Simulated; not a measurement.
# Calculations on SnSe

### Vibrations

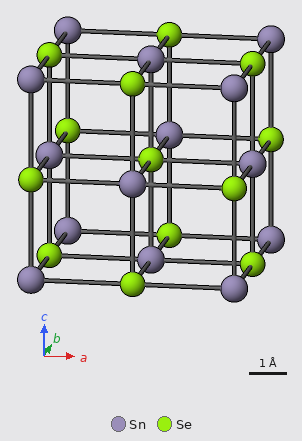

Lattice vibrations of crystalline SnSe relaxed at 12 GPa, space group Fm-3m (No. 225), at the zone centre. The picture is a ball-and-stick view of the conventional cell (4 times the calculation's cell), seen slightly off an axis. Lengths and directions refer to the drawn axes.

These are results of DFT PBE+D3(BJ), scalar-relativistic, plane waves, PAW, not measurements. Set-up: plane-wave cutoff 420 eV; k-point mesh 12 × 12 × 12; occupations gaussian; smearing width 0.01 eV; target pressure 12 GPa; no spin polarisation.

Frequencies are those without the non-analytic (LO–TO) term.

Q: Give the spectrum at this point.

A: The calculation's cell holds 2 atoms, so there are 3 optical modes, in 1 level. The optical modes span T₁u. No level is unstable.

| level | symmetry | frequency (cm⁻¹) | activity |
| --- | --- | --- | --- |
| 1 | T₁u | 116 | infrared-active |

The displacement patterns (one member of each degenerate set):

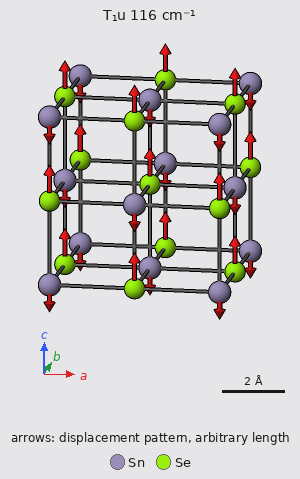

### One mode

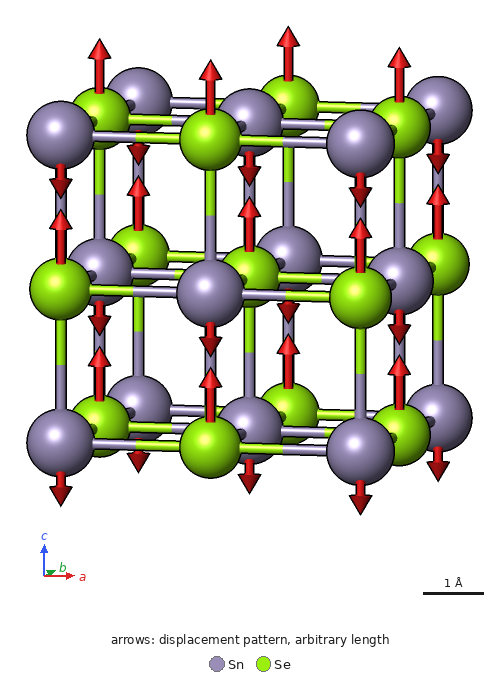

One vibrational mode of a crystal of SnSe relaxed at 50 GPa at the zone centre. The red arrows give the relative displacements of the atoms. A ball-and-stick model of the conventional cell (4 times the calculation's cell), seen slightly off an axis. Lengths and directions refer to the drawn axes.

Computed with an electronic-structure code, DFT LDA, scalar-relativistic, plane waves, PAW.

Input file:
```yaml
crystal:
  lattice:
    - [0.0, 2.6015223883, 2.6015223883]
    - [2.6015223883, 0.0, 2.6015223883]
    - [2.6015223883, 2.6015223883, 0.0]
  atoms:
    - { symbol: Sn, position: [0.0, 0.0, 0.0] }
    - { symbol: Se, position: [0.5, 0.5, 0.5] }
basis:
  ecutwfc: 420
kpoints:
  mp_grid: { grid: [14, 14, 14] }
hamiltonian:
  xc: lda
scf:
  occupations: { method: fermi_dirac, width: 0.15 }
output:
  eigenvalues: true
phonons:
  method: dfpt
  eigenvectors: true
```

Command:
```bash
dft run input.yaml --threads 1 --pin off --max-ram 3072MiB --backend cpu --events-out ev --progress --plain --runs-dir out
```

The frequencies depend somewhat on the k-mesh and the smearing.

What mode is this, and where does it lie in the spectrum?

Answer. This is the T₁u mode (triply degenerate; one member of the set is drawn) at 207 cm⁻¹, the only optical level, infrared-active by symmetry. The Se sublattice moves against the Sn sublattice, along c; it stretches short Se–Sn bonds (2.60 Å); the kinetic energy is shared as Se 60 %, Sn 40 %. In this calculation the crystal has no gap, so free carriers would screen its infrared response.

### One mode

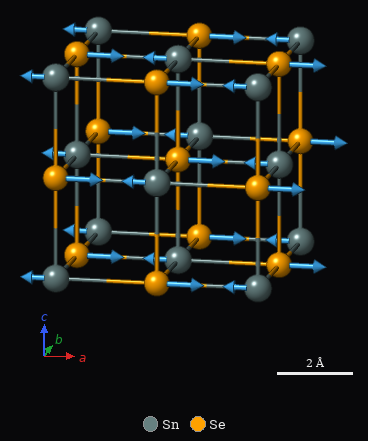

One vibrational mode of solid SnSe relaxed at 20 GPa at the zone centre. The blue arrows are the displacements of the atoms (eigenvector over the root of the mass), of arbitrary overall length and sign. Style: ball-and-stick. Shown: the conventional cell (4 times the calculation's cell), slightly off an axis. Lengths and directions refer to the drawn axes.

The calculation used DFT PBEsol, scalar-relativistic, plane waves, PAW. Settings: plane-wave cutoff 420 eV; k-point mesh 12 × 12 × 12; occupations fixed; target pressure 20 GPa; no spin polarisation.

Frequencies are those without the non-analytic (LO–TO) term.

Question: Give the symmetry, activity and frequency of this mode.

Answer: This is the T₁u mode (triply degenerate; one member of the set is drawn) at 142 cm⁻¹, the only optical level, infrared-active by symmetry. The Se sublattice moves against the Sn sublattice, along a; it stretches short Se–Sn bonds (2.76 Å); the kinetic energy is shared as Se 60 %, Sn 40 %.

Wall-clock times: PBEsol phonon run, 25 s; PBE+D3(BJ) phonon run, 25 s; LDA phonon run, 36 s. They ran on one thread of Intel Xeon Platinum 8488C (Sapphire Rapids). This isn't a like-for-like benchmark. The hosts were shared, so the times are rough. The program was a development build.
